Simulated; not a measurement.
```
CELL_PARAMETERS angstrom
4.45984 0.00000 0.00000
0.00000 4.45984 0.00000
0.00000 0.00000 11.25744
ATOMIC_POSITIONS crystal
Sr 0.00000 0.00000 0.00000
Sr 0.50000 0.50000 0.50000
Al 0.00000 0.50000 0.25000
Al 0.50000 0.00000 0.75000
Al 0.50000 0.00000 0.25000
Al 0.00000 0.50000 0.75000
Al 0.00000 0.00000 0.38379
Al 0.50000 0.50000 0.88379
Al 0.00000 0.00000 0.61621
Al 0.50000 0.50000 0.11621
```

Space group I4/mmm.

Computed with an electronic-structure code, DFT PBE, scalar-relativistic, plane waves, PAW.

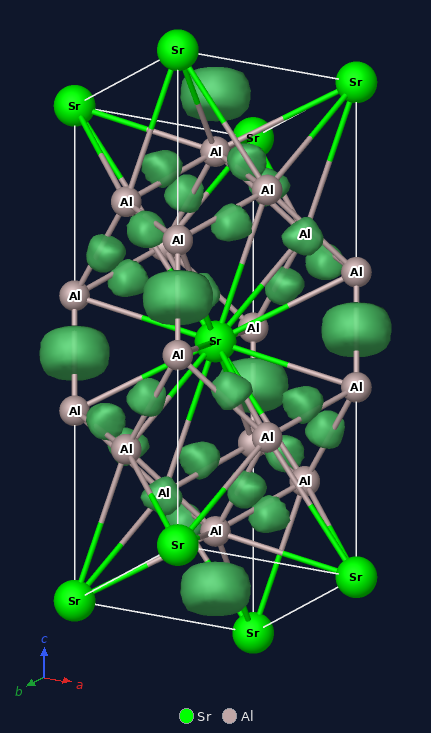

SrAl$_{4}$. Isosurface of the electron localisation function at 0.8 (green), seen at an oblique angle. Core shells and regions of very low density are left out. Sticks mark near contacts.

In a PAW calculation such maps are meaningful between the atoms, not at the nuclei.

**Describe the localisation domains.**

The ELF exceeds this value in 18 regions between bonded Al–Al atoms, counted in one cell of 10 atoms. Regions shared between cells count once. Profiles from the grid: Al–Al (2.62 Å): the ELF peaks at about 0.90 between the atoms. Sr–Al (3.41 Å): the ELF peaks at about 0.60 in the valence shell of Al, 1.1 Å from its nucleus, and drops to about 0.05 between the two atoms: no localised pair shows between them.

**Metal or insulator at this level of theory?**

It has no gap at the Fermi level in this calculation.

The PBE cell relaxation behind this (5 atoms in its input) took 71 s (wall time) on 2 threads of Intel Xeon at 2.5 GHz (Skylake/Cascade Lake), with a peak memory of 0.63 GiB. The command was `dft run input.yaml --threads 2 --pin off --max-ram 5120MiB --backend cpu --events-out ev --progress --plain --runs-dir out`. The host was shared, and the program was a development build.
